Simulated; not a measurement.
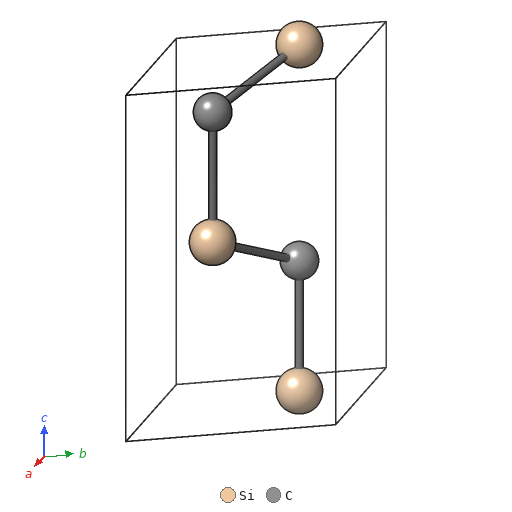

System: a slab cut from SiC (slab content Si₁₀C₁₀), space group P6_3mc (No. 186). The picture shows the bulk cell.

The given structure:
```
CELL_PARAMETERS angstrom
3.07520 0.00000 0.00000
-1.53760 2.66320 0.00000
0.00000 0.00000 5.04817
ATOMIC_POSITIONS crystal
Si 0.33333 0.66667 0.00460
Si 0.66667 0.33333 0.50460
C 0.33333 0.66667 0.38040
C 0.66667 0.33333 0.88040
```

Input of one of the runs behind the figure:
```
crystal:
  lattice:
    - [3.0751950066, 0.0, 0.0]
    - [-1.5375975033, 5.7075920364, 0.0]
    - [0.0, 0.0, 26.384941878]
  atoms:
    - { symbol: C, position: [0.3874985698, 0.7749971395, 0.2842530423] }
    - { symbol: Si, position: [0.8752036702, 0.7504073404, 0.3250996638] }
    - { symbol: Si, position: [0.1433471043, 0.2866942087, 0.3399787643] }
    - { symbol: C, position: [0.7282157404, 0.4564314808, 0.358648545] }
    - { symbol: C, position: [0.9963591745, 0.9927183491, 0.3735276455] }
    - { symbol: Si, position: [0.484064275, 0.9681285499, 0.4143742669] }
    - { symbol: Si, position: [0.7522077091, 0.5044154182, 0.4292533675] }
    - { symbol: C, position: [0.3370763452, 0.6741526903, 0.4479231481] }
    - { symbol: C, position: [0.6052197793, 0.2104395586, 0.4628022487] }
    - { symbol: Si, position: [0.0929248797, 0.1858497595, 0.5036488701] }
    - { symbol: Si, position: [0.3610683139, 0.7221366277, 0.5185279706] }
    - { symbol: C, position: [0.9459369499, 0.8918738998, 0.5371977513] }
    - { symbol: C, position: [0.2140803841, 0.4281607681, 0.5520768519] }
    - { symbol: Si, position: [0.7017854845, 0.403570969, 0.5929234733] }
    - { symbol: Si, position: [0.9699289186, 0.9398578372, 0.6078025738] }
    - { symbol: C, position: [0.5547975547, 0.1095951094, 0.6264723545] }
    - { symbol: C, position: [0.8229409888, 0.6458819776, 0.641351455] }
    - { symbol: Si, position: [0.3106460893, 0.6212921785, 0.6821980765] }
    - { symbol: Si, position: [0.5787895234, 0.1575790468, 0.697077177] }
    - { symbol: C, position: [0.1636581594, 0.3273163189, 0.7157469577] }
basis:
  ecutwfc: 500
kpoints:
  mp_grid: { grid: [9, 5, 1] }
hamiltonian:
  xc: r2scan
scf:
  occupations: { method: gaussian, width: 0.05 }
output:
  forces: true
  eigenvalues: true
  write_density: true
  write_potential: true
  elf: true
  volumetric_format: npy
relax:
  adjacent_minimum: "off"
  f_tol: 0.02
  max_steps: 60
efield:
  axis: 3
  dipole_correction: true
  ramp_width: 0.04
```

Launched with:
```bash
dft run input.yaml --threads 2 --pin off --max-ram 5120MiB --backend cpu --events-out ev --progress --plain --runs-dir out
```

Method: spacing and rumpling of the atomic planes of a slab cut from the relaxed bulk cell along the Miller plane (conventional indices), bottom to top, after all atoms relax, plane waves with PAW datasets, Γ-centred k mesh. Level: r2SCAN, no spin polarisation.

```tsv
setting	value
space group in which the indices count	186
Miller index h	1
Miller index k	0
Miller index l	1
top plane	C
bottom plane	C
planes	20
surface cell	(1, 1)
slab thickness as cut	11.38 Å
vacuum	15 Å
surface area	17.55 Å²
surface a	3.075 Å
surface b	5.911 Å
surface angle	105.1 °
slab atoms	20
wave cutoff	500 eV
k mesh	9×5×1
occupations	Gaussian
smearing width	0.05 eV
boundary	dipole corrected
```

Describe the result: the spacing change of each pair of planes. The cases: 1–2; 2–3; 3–4; 4–5; 5–6; 6–7; 7–8; 8–9; 9–10; 10–11; 11–12; 12–13; 13–14; 14–15; 15–16; 16–17; 17–18; 18–19; 19–20.

The least value, −0.471 Å, is that of 4–5, and the largest, 0.257 Å, that of 6–7.

```
pair of planes  spacing change (Å)  spacing to next (Å)  content of the two planes
           1–2              -0.361                0.717                   C and Si
           2–3               0.115                0.507                  Si and Si
           3–4               0.177                0.670                   Si and C
           4–5              -0.471               -0.078                    C and C
           5–6               0.096                1.174                   C and Si
           6–7               0.257                0.649                  Si and Si
           7–8              -0.103                0.389                   Si and C
           8–9              -0.031                0.362                    C and C
          9–10               0.011                1.089                   C and Si
         10–11               0.016                0.408                  Si and Si
         11–12               0.001                0.493                   Si and C
         12–13              -0.026                0.367                    C and C
         13–14               0.020                1.098                   C and Si
         14–15              -0.007                0.386                  Si and Si
         15–16              -0.047                0.446                   Si and C
         16–17               0.058                0.450                    C and C
         17–18               0.014                1.091                   C and Si
         18–19              -0.051                0.342                  Si and Si
         19–20              -0.190                0.303                   Si and C
```

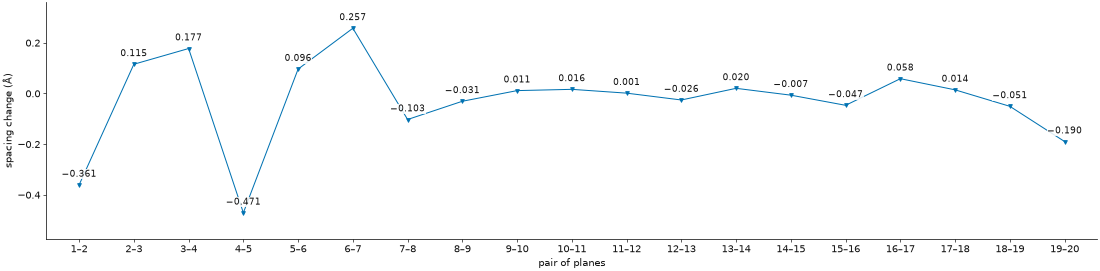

Keep in mind: k mesh lowers the symmetry; polar or open-shell cut of an insulator, not reconstructed; xc potential rough in thin density.

Wall times with 20 atoms in the input, where recorded: r2SCAN single point, 2.4 min; r2SCAN relaxation, 27 min. They ran on 2 threads of Arm Neoverse V2. The times give a sense of scale, and aren't a controlled comparison. The hosts were shared, so the times are rough. The program was a development build.
